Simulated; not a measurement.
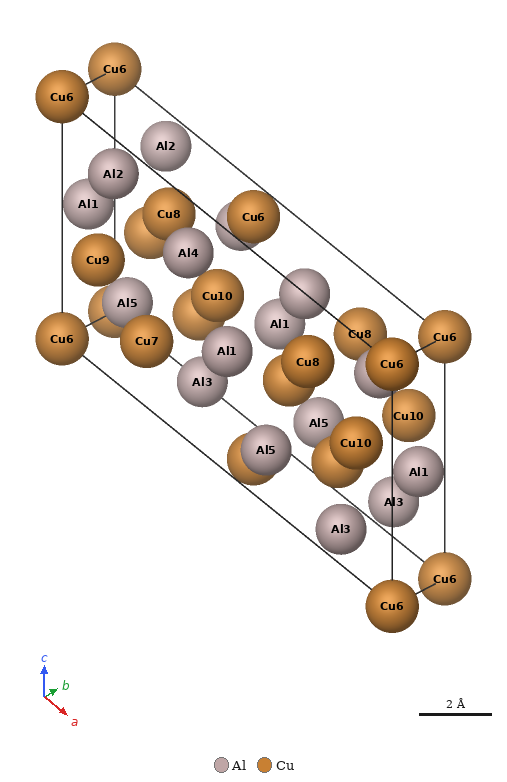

Figure 1. The input geometry (spheres-only view of the cell 2 times as large as that of the calculation, set on its symmetry axes, seen slightly off an axis; atoms are numbered from 1 in the order of the input).

## Single-point calculation, with input and output: AlCu

System: AlCu (C2/m, 10 atoms in the cell).
Method: DFT PBE, scalar-relativistic, plane waves, PAW, no spin polarisation.

The structure derives from an entry of the Crystallography Open Database. It belongs to a series of runs on one base structure; here: scf threshold: 1e-09 eV. Figures and captions count atoms from 1; the log counts them from 0 in places.

**Log**
```
Engine: dft, x86_64-unknown-linux-gnu
Pseudopotentials: kind: paw
Pseudopotential: Al, paw, valence charge 3, recommended cutoff 420 eV (normal), Al.paw
Pseudopotential: Cu, paw, valence charge 19, recommended cutoff 420 eV (normal), Cu.paw
Functional definition: PBE
  parameter kappa = 0.804
  parameter beta = 0.06672455060314922
  exchange = pbe_x(kappa = kappa, mu = beta*pi^2/3)
  correlation = pbe_c(beta = beta)
Crystal: 10 atoms, lattice volume = 140.314 Å³
Basis set: ecut = 420 eV, 2765 PW (Γ), exchange–correlation on 90×90×96 points (8 copies of the dense FFT grid, shifted against one another)
Bands: 66, of which v1, the nominal top of the filled ones, is band 55 counted from 1 (54 counted from 0)
Symmetry: 4 space group operations
Space group: C2/m (ITA 12), of the structure as read, at distance tolerance 5.2e-5 Å
k-points: 282 of 1000
Non-local potential: Al, projectors of the file, l = 0: 2, l = 1: 2, l = 2: 1
Non-local potential: Cu, projectors of the file, l = 0: 3, l = 1: 2, l = 2: 3, l = 3: 1
PAW form: soft (Blöchl's): semilocal exchange-correlation on the pseudo side does not see the compensation charge
PAW one-centre angular grid: Al, 110 points (default); XC on 64 Gauss nodes
PAW one-centre angular grid: Cu, 590 points (default); XC on 64 Gauss nodes
Initial density: superposition of atomic densities (neutral atoms: chi_scale 0, normalization atom), corrected by the library's trained network
Initial wavefunctions: pseudopotential atomic-orbital guess
Functional: x = pbe(κ = 0.804, μ = 0.2195149727645171), c = pbe(β = 0.06672455060314922)
SCF iter   1: F=—  HF=-35815.527077 eV  |F-HF|=—  |Δ(HF+E_count)|=         —  Δρ=2.83e-3  dr2=8.35e-3  ethr=1.77e-3  ⟨swp⟩=6.9  Hψ=74810  notcnv=0  defer=212
preconditioner: auto → Kerker (q_TF=auto, 2.620 Å⁻¹)  [metal: Δε(μ)=0.007 eV  Ē_g=7.420 eV  σ=0.100 eV  W_gap=0.04  n_scr=46 (ndim 8)  ℏωp=26.2 eV  f_vac=0.000  D(μ)=1.79/eV (n_scr^D=6)]
SCF iter   2: F=—  HF=-35815.526924 eV  |F-HF|=—  |Δ(HF+E_count)|=   1.53e-4  Δρ=1.19e-3  dr2=2.19e-3  ethr=7.59e-6  ⟨swp⟩=2.0  Hψ=30207  notcnv=0  defer=269
SCF iter   3: F=—  HF=-35815.526790 eV  |F-HF|=—  |Δ(HF+E_count)|=   1.33e-4  Δρ=7.47e-4  dr2=1.09e-3  ethr=1.99e-6  ⟨swp⟩=2.3  Hψ=27096  notcnv=0  defer=269
SCF iter   4: F=—  HF=-35815.526654 eV  |F-HF|=—  |Δ(HF+E_count)|=   1.37e-4  Δρ=1.61e-4  dr2=1.16e-4  ethr=9.89e-7  ⟨swp⟩=2.4  Hψ=26615  notcnv=0  defer=269
SCF iter   5: F=—  HF=-35815.526631 eV  |F-HF|=—  |Δ(HF+E_count)|=   2.24e-5  Δρ=1.72e-4  dr2=3.24e-5  ethr=1.05e-7  ⟨swp⟩=2.0  Hψ=26528  notcnv=0  defer=269
SCF iter   6: F=—  HF=-35815.526645 eV  |F-HF|=—  |Δ(HF+E_count)|=   1.36e-5  Δρ=8.73e-5  dr2=8.39e-6  ethr=2.94e-8  ⟨swp⟩=2.0  Hψ=26152  notcnv=0  defer=269
SCF iter   7: F=—  HF=-35815.526617 eV  |F-HF|=—  |Δ(HF+E_count)|=   2.81e-5  Δρ=1.96e-5  dr2=5.98e-7  ethr=7.63e-9  ⟨swp⟩=2.0  Hψ=25182  notcnv=0  defer=269
SCF iter   8: F=—  HF=-35815.526617 eV  |F-HF|=—  |Δ(HF+E_count)|=   1.86e-8  Δρ=4.52e-6  dr2=2.95e-8  ethr=5.43e-10  ⟨swp⟩=2.0  Hψ=26844  notcnv=0  defer=269
SCF iter   9: F=—  HF=-35815.526617 eV  |F-HF|=—  |Δ(HF+E_count)|=   3.57e-9  Δρ=4.09e-6  dr2=1.40e-8  ethr=2.68e-11  ⟨swp⟩=2.0  Hψ=32917  notcnv=0  defer=269
SCF iter  10: F=—  HF=-35815.526617 eV  |F-HF|=—  |Δ(HF+E_count)|=   1.16e-9  Δρ=2.04e-6  dr2=4.69e-9  ethr=1.27e-11  ⟨swp⟩=2.0  Hψ=31290  notcnv=0  defer=269
SCF iter  11: F=-35815.526617 eV  HF=-35815.526617 eV  |F-HF|=7.35e-10  |Δ(HF+E_count)|=  6.18e-10  Δρ=6.97e-7  dr2=6.14e-10  ethr=1.00e-12  ⟨swp⟩=7.3  Hψ=79954  notcnv=0
SCF 1 converged in 11 iterations: F = -35815.526617 eV  dr2 = 6.14e-10
  greatest PAW one-centre occupation: 1.000 electrons in one spin orbital (limit 2), on the Cu atom at site 9 (counted from 0), in its partial waves of l = 0
```

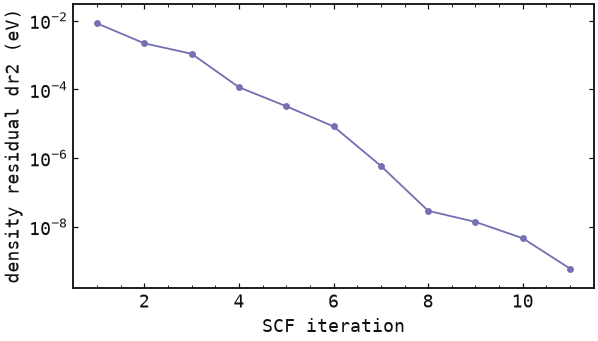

Figure 2. Convergence of the self-consistent field: density residual dr2 against the SCF iteration. The residual falls at every step.

```
SCF converged after 11 iterations
Free energy (F): -35815.526617 eV
Harris-Foulkes:  -35815.526617 eV  (|F-HF|=7.35e-10)
Internal energy: -35815.517678 eV  (E = F + TS)
E sigma→0 (E₀):  -35815.522147 eV
Entropy (-TS):   -0.008939 eV (-0.894 meV/atom)
Fermi energy:    12.007957 eV
--- Per-component energies (eV) ---
  E_band       = -2240.861831
  E_kinetic    = 1615.695228
  E_local      = -28289.096375  (includes V_loc(G=0)·N_el)
  E_nonlocal   = 1979.897178
  E_hartree    = 12714.687200
  E_xc         = -651.029185
  E_vxc        = -728.887826  (∫ρ·V_xc dr)
  E_paw        = -10634.805111  (= ΣΔE_a)
  E_vpaw       = -2247.845918  (= ΣTr[D̂ρ^β])
  E_aug_tail   = 0.001411  (compensation charges beyond the density's cutoff)
  E_ewald      = -12550.868025
  E_smearing   = -0.008939  (= −TS)
  E_closure    = -0.000000  (closes the sum)
  Σ components = -35815.526617   (vs F -35815.526617, Δ=0.00e0)
--- Forces (eV/Å), atoms counted from 1 ---
  atom   1  Al     0.00000000     0.00000000     0.00000000
  atom   2  Al     0.13087938     0.00000000    -0.25348280
  atom   3  Al    -0.13087938    -0.00000000     0.25348280
  atom   4  Al    -0.04826549     0.00000000    -0.58918028
  atom   5  Al     0.04826549    -0.00000000     0.58918028
  atom   6  Cu     0.00000000     0.00000000     0.00000000
  atom   7  Cu     0.11412229    -0.00000000     0.28653468
  atom   8  Cu    -0.11412229     0.00000000    -0.28653468
  atom   9  Cu     0.07245527     0.00000000     0.07093284
  atom  10  Cu    -0.07245527     0.00000000    -0.07093284
  max |Σ_I F_I| component: 1.11e-16 eV/Å
--- Stress (GPa, compression-positive) ---
        0.237870       0.000000       0.868723
        0.000000       0.324951       0.000000
        0.868723       0.000000       1.446902
  P = ⅓ Tr σ = 0.6699 GPa (6.699 kbar)
--- Band table (eV; the first three rows and the last of 282) ---
  k-point 0: bands = ["-101.7527", "-101.7321", "-101.7319", "-101.5857", "-101.5856", "-59.1822", "-59.1304", "-59.1197", "-59.0830", "-59.0827", "-59.0772", "-59.0672", "-59.0669", "-59.0589", "-58.9649", "-58.9646", "-58.9492", "-58.9459", "-58.9272", "-58.9256", "1.1958", "5.1744", "5.2804", "5.6193", "5.6696", "6.4088", "6.5502", "7.0352", "7.1627", "7.2511", "7.3447", "7.5100", "7.5597", "7.5647", "7.6174", "7.8107", "7.8694", "7.9830", "8.0099", "8.0601", "8.1348", "8.2189", "8.3673", "8.4206", "8.5040", "8.5599", "8.7128", "8.7885", "9.1488", "9.2916", "9.3931", "9.7597", "11.5454", "11.7904", "12.7207", "13.1557", "13.2293", "14.0137", "14.0710", "14.0982", "15.0407", "15.6343", "18.0364", "18.0800", "18.1770", "18.4645"]
  k-point 1: bands = ["-101.7526", "-101.7321", "-101.7319", "-101.5857", "-101.5856", "-59.1822", "-59.1304", "-59.1196", "-59.0830", "-59.0827", "-59.0771", "-59.0672", "-59.0669", "-59.0590", "-58.9649", "-58.9646", "-58.9491", "-58.9459", "-58.9272", "-58.9256", "1.2424", "4.6943", "5.1913", "5.7839", "5.9136", "6.3687", "6.6919", "7.0462", "7.1377", "7.2579", "7.3969", "7.5075", "7.5651", "7.5693", "7.6207", "7.7839", "7.8113", "7.9394", "8.0150", "8.1406", "8.1715", "8.2311", "8.3832", "8.4448", "8.5147", "8.5690", "8.7023", "8.7767", "9.1275", "9.3152", "9.4004", "9.9435", "11.3384", "12.0475", "12.5510", "12.8822", "13.2454", "13.6514", "14.2001", "14.3349", "15.3602", "15.9952", "17.1472", "17.6551", "17.9332", "18.1842"]
  k-point 2: bands = ["-101.7526", "-101.7321", "-101.7319", "-101.5857", "-101.5856", "-59.1822", "-59.1306", "-59.1196", "-59.0830", "-59.0827", "-59.0770", "-59.0673", "-59.0668", "-59.0591", "-58.9649", "-58.9646", "-58.9490", "-58.9461", "-58.9272", "-58.9256", "1.3819", "4.0471", "5.0289", "5.8015", "6.0941", "6.6209", "6.8378", "7.0786", "7.1069", "7.3256", "7.4671", "7.4991", "7.5569", "7.5651", "7.6841", "7.6903", "7.7493", "7.8561", "8.0852", "8.2032", "8.2145", "8.2551", "8.4253", "8.5231", "8.5424", "8.6069", "8.6761", "8.7428", "9.0567", "9.2666", "9.7521", "10.3384", "11.1192", "12.0652", "12.2232", "12.6146", "13.0699", "13.6807", "14.1441", "14.9086", "15.6718", "16.0762", "16.6780", "16.8004", "17.2218", "17.6169"]
  k-point 281: bands = ["-101.7526", "-101.7320", "-101.7319", "-101.5857", "-101.5855", "-59.1822", "-59.1304", "-59.1196", "-59.0830", "-59.0827", "-59.0772", "-59.0673", "-59.0669", "-59.0589", "-58.9648", "-58.9647", "-58.9487", "-58.9464", "-58.9272", "-58.9256", "2.2978", "2.3995", "4.9289", "5.3252", "6.7174", "6.9469", "6.9608", "7.1240", "7.2248", "7.2749", "7.3458", "7.5865", "7.5960", "7.6422", "7.6807", "7.8273", "7.8893", "7.9919", "8.0168", "8.0392", "8.1527", "8.3396", "8.3515", "8.4244", "8.4403", "8.4886", "8.7937", "8.8031", "9.0298", "9.8976", "10.4346", "10.9439", "11.5851", "11.7934", "12.0735", "12.7397", "12.9048", "13.3533", "13.5283", "13.6112", "15.3266", "15.4847", "16.2018", "16.6650", "17.4739", "17.9680"]
```

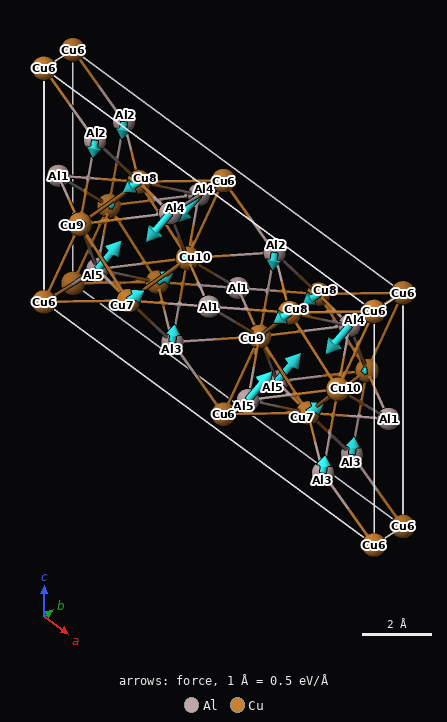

Figure 3. Forces on the atoms as teal arrows (ball-and-stick view of the cell 2 times as large as that of the calculation, set on its symmetry axes, seen slightly off an axis; atoms are numbered from 1 in the order of the input). The largest act on Al4, Al5 (0.59 eV/Å); Cu7, Cu8 (0.31 eV/Å); Al2, Al3 (0.29 eV/Å). The geometry is not a stationary point of this energy.

The run was set up as follows.

**Input**
```yaml
crystal:
  lattice:
    - [6.0326693261, -2.0525, 0.0]
    - [6.0326693261, 2.0525, 0.0]
    - [-3.9605040429, 0.0, 5.6660371475]
  atoms:
    - { symbol: Al, position: [0.5, 0.5, 0.5] }
    - { symbol: Al, position: [0.155, 0.155, 0.853] }
    - { symbol: Al, position: [0.845, 0.845, 0.147] }
    - { symbol: Al, position: [0.382, 0.382, 0.777] }
    - { symbol: Al, position: [0.618, 0.618, 0.223] }
    - { symbol: Cu, position: [0.0, 0.0, 0.0] }
    - { symbol: Cu, position: [0.256, 0.256, 0.272] }
    - { symbol: Cu, position: [0.744, 0.744, 0.728] }
    - { symbol: Cu, position: [0.109, 0.109, 0.446] }
    - { symbol: Cu, position: [0.891, 0.891, 0.554] }
basis:
  ecutwfc: 420
kpoints:
  mp_grid: { grid: [10, 10, 10] }
hamiltonian:
  xc: pbe
scf:
  occupations: { method: gaussian, width: 0.1 }
  convergence: { dr2_threshold: "1e-09 eV" }
output:
  forces: true
  stress: true
  eigenvalues: true
```

Run as:
```bash
dft run input.yaml --threads 2 --pin off --max-ram 5120MiB --backend cpu --events-out ev --progress --plain --runs-dir out
```

**Summary**

| quantity | value |
| --- | --- |
| outcome | converged |
| space group (tolerance 0.01 Å) | C2/m (12) |
| electrons treated | 110 |
| free energy | −35815.5266 eV |
| Fermi energy | 12.008 eV |
| gap on the k-point mesh | none (metallic) |
| pressure | 0.67 GPa |
| largest force (length of the vector) | 0.591 eV/Å |
| hardware | 2 threads of Intel Xeon (Granite Rapids), 192 GiB of memory available, shared host |
| wall time | 46 s (CPU time 89 s) |
| peak memory | 1.7 GiB |
